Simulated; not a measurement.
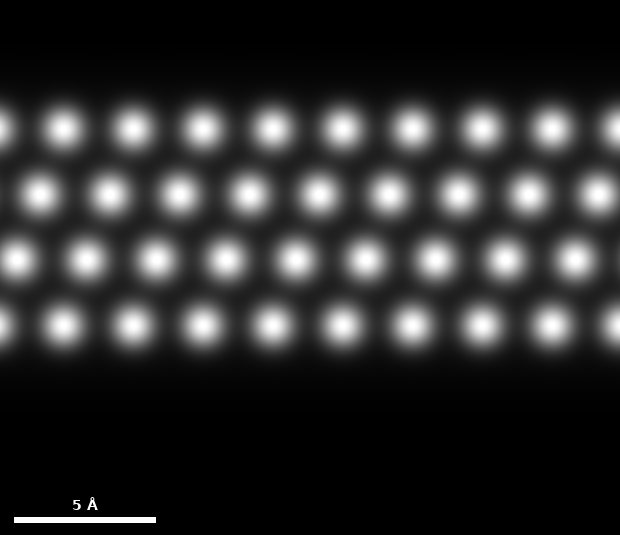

Cross-section of a slab of composition Al, seen along a direction in its plane, the normal pointing up. Simulated incoherent Z contrast: every atom adds Z^1.7 spread by a probe of 1.20 Å full width; channelling and multiple scattering are left out. The probe carries 25 % of its weight in a tail 2.5 times as wide. Model: the geometry relaxed in a fixed cell with the program, DFT PBEsol, scalar-relativistic, plane waves, PAW.

How many atomic planes does the slab have, and what do they hold from top to bottom?

4 planes (atoms within 0.35 Å in height count as one plane):

```csv
plane,content,depth below the top plane (Å)
1,Al,0.0
2,Al,2.3
3,Al,4.6
4,Al,6.9
```

How thick is it, and how does it end on either side?

The outermost planes are 6.9 Å apart. The upper face ends in Al and the lower in Al, so the sequence of planes is the same from both sides.

A run of the PBEsol relaxation behind this (24 atoms in its input) took 34 s of wall time on 4 threads of Intel Xeon 6975P-C (Granite Rapids), with a peak memory of 1.6 GiB. The host was shared, so the time is rough. The program was a development build.
